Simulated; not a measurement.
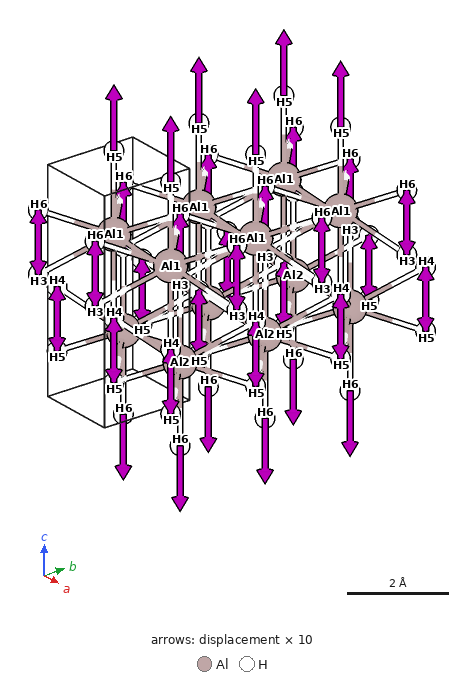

This is a relaxation of solid AlH2 (set up in P6_3/mmc) (coarse preliminary run). The starting structure is drawn; purple arrows show the displacements (the part carried along by the change of the cell is left out), 10 times their true length.

The picture is a ball-and-stick view of the cell of the calculation, repeated 2 × 3 × 1 with one cell outlined, seen slightly off an axis.

Case: 4 H put on empty site 2 of 1 host cells, relaxed.

The calculation used DFT PBE, scalar-relativistic, plane waves, PAW.

Input file:
```yaml
crystal:
  lattice:
    - [2.8401536752, 0.0, 0.0]
    - [-1.4200768376, 2.4596452334, 0.0]
    - [0.0, 0.0, 4.7543579465]
  atoms:
    - { symbol: Al, position: [0.6666666667, 0.3333333333, 0.75] }
    - { symbol: Al, position: [0.3333333333, 0.6666666667, 0.25] }
    - { symbol: H, position: [0.3333333333, 0.6666666667, 0.6111111111] }
    - { symbol: H, position: [0.6666666667, 0.3333333333, 0.3888888889] }
    - { symbol: H, position: [0.6666666667, 0.3333333333, 0.1111111111] }
    - { symbol: H, position: [0.3333333333, 0.6666666667, 0.8888888889] }
basis:
  ecutwfc: 420
kpoints:
  mp_grid: { grid: [6, 6, 4] }
hamiltonian:
  xc: pbe
scf:
  occupations: { method: gaussian, width: 0.1 }
output:
  forces: true
  stress: true
  eigenvalues: true
relax:
  adjacent_minimum: "off"
  f_tol: 0.0325
  max_steps: 70
  cell: { stress_tol: 0.24 }
```

Command:
```bash
dft run input.yaml --threads 2 --pin off --max-ram 5120MiB --backend cpu --events-out ev --progress --plain --runs-dir out
```

Question: What did the optimiser do to the structure, and how much energy did it gain?

Answer: The largest moves relative to the cell, 0.14 Å, are those of H3, H4, H5 and H6. H6 goes along −c. Al stays in place. The volume changes by +70.0 %, with a = b 2.840 → 2.729 Å (−3.9 %), c 4.754 → 8.757 Å (+84.2 %). Near-neighbour distances that change, for instance: Al1–H4 1.717 → 3.300 Å, Al1–H3 1.768 → 1.910 Å. Near contacts open: Al1–H4 (1.72 → 3.30 Å), Al1–H5 (1.72 → 3.30 Å), Al2–H3 (1.72 → 3.30 Å), Al2–H6 (1.72 → 3.30 Å). Among the angles between lasting bonds that change: Al1–H3–Al1 106.9° → 91.2°, H3–Al1–H3 106.9° → 91.2°, H3–Al1–H6 124.7° → 131.3°. The space group stays P6_3/mmc (No. 194). Over 24 accepted moves (27 points after the start) the energy falls by 581 meV per atom. The largest force component goes from 1.4 to under 0.0001 eV/Å. The pressure goes from 51.19 to −0.01 GPa. At 3 points the geometry stayed and the basis and grid were re-selected for the new cell (energy shift of 58.5 meV per atom at most each time). The run took 18 s on 2 threads of Intel(R) Xeon(R) Platinum 8375C CPU @ 2.90GHz (Ice Lake), with other jobs on the host, peak memory 0.39 GiB.
